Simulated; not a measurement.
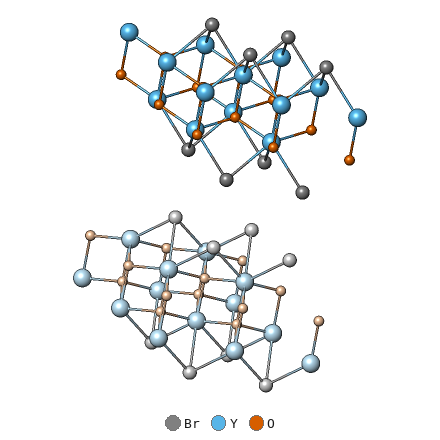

The system is a bilayer of two YBrO sheets, the upper one turned by 180 degrees about the normal (12 atoms in the cell); the picture shows the structure at the first grid point; the lower layer is drawn fainter. 
- The upper layer of a bilayer is slid over the lower one; relaxed at each slide: nothing; the origin of the map has Br7 above Br6; the distance between the facing planes is held at 3.63 Å.
- Places are given modulo a cell vector. The map is drawn in real space over the plane of the slide.
- Grid: 6 × 6 points; 7 points were computed and 29 follow by symmetry.
- Energies: meV/Å², counted from the lowest grid point.
- At a held distance the lowest stacking need not be the one that binds best once the distance relaxes.
- Method: DFT PBE+D3(BJ), scalar-relativistic, plane waves, PAW. Settings: cutoff 420 eV, k-mesh 9×9×1, gaussian smearing 0.05 eV, no spin polarisation.

Its coordinates:

```yaml
crystal:
  lattice:
    - [3.81802, 0.00000, 0.00000]
    - [-1.90901, 3.30650, 0.00000]
    - [0.00000, 0.00000, 30.91344]
  atoms:
    - { symbol: Br, position: [0.66667, 0.33334, 0.14557] }
    - { symbol: Y, position: [0.00000, 0.00000, 0.20806] }
    - { symbol: O, position: [0.33333, 0.66666, 0.22641] }
    - { symbol: O, position: [0.00000, 0.00000, 0.28168] }
    - { symbol: Y, position: [0.33333, 0.66666, 0.30003] }
    - { symbol: Br, position: [0.66667, 0.33334, 0.36252] }
    - { symbol: Br, position: [0.66667, 0.33334, 0.47994] }
    - { symbol: Y, position: [0.33332, 0.66666, 0.54243] }
    - { symbol: O, position: [0.99999, 0.00000, 0.56079] }
    - { symbol: O, position: [0.33332, 0.66666, 0.61606] }
    - { symbol: Y, position: [0.99999, 0.00000, 0.63441] }
    - { symbol: Br, position: [0.66667, 0.33334, 0.69689] }
```

Range: slide of the upper layer along the first cell vector from 0.000 to 0.833; slide of the upper layer along the second cell vector from 0.000 to 0.833.

**What landscape does the calculation give?**

The lowest grid point is at (2/6, 4/6) of the cell vectors; the map holds 2 wells of about this depth. The highest grid point, (0/6, 0/6) of the cell vectors, lies 2.41 meV/Å² above the lowest. On the interpolated surface the easiest way out of the lowest well to a well of about the same depth near (4/6, 2/6) of the cell vectors passes a barrier of about 0.24 meV/Å². Facing atoms of the upper layer at the lowest point: Br above O of a deeper plane, the Y behind them above Br; at the highest: Br above Br, the Y behind them above Y.

```tsv
second ↓, first →	0/6	1/6	2/6	3/6	4/6	5/6
5/6	1.85	1.03	0.24	0.24	1.03	1.85
4/6	0.76	0.24	0.00	0.24	0.76	1.03
3/6	0.24	0.24	0.24	0.24	0.24	0.24
2/6	0.76	1.03	0.76	0.24	0.00	0.24
1/6	1.85	1.85	1.03	0.24	0.24	1.03
0/6	2.41	1.85	0.76	0.24	0.76	1.85
```

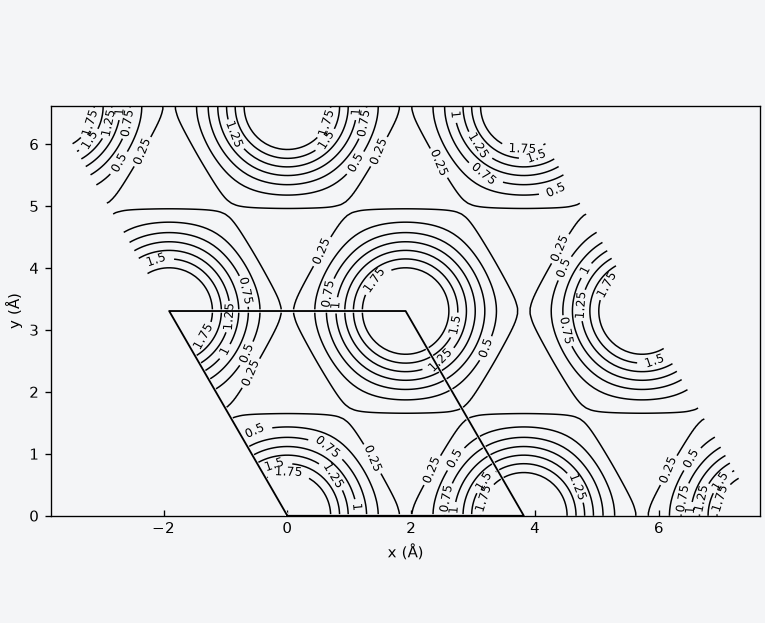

Drawn: contour lines labelled in meV/Å² (none above 1.75), the outline of one cell of the 2 × 2 shown. Between grid points the surface is interpolated.

Time for the 7 points that were run: 3.3 min on 1 thread of AMD EPYC 9R45 96-Core Processor (Zen 5), with other jobs on the host.
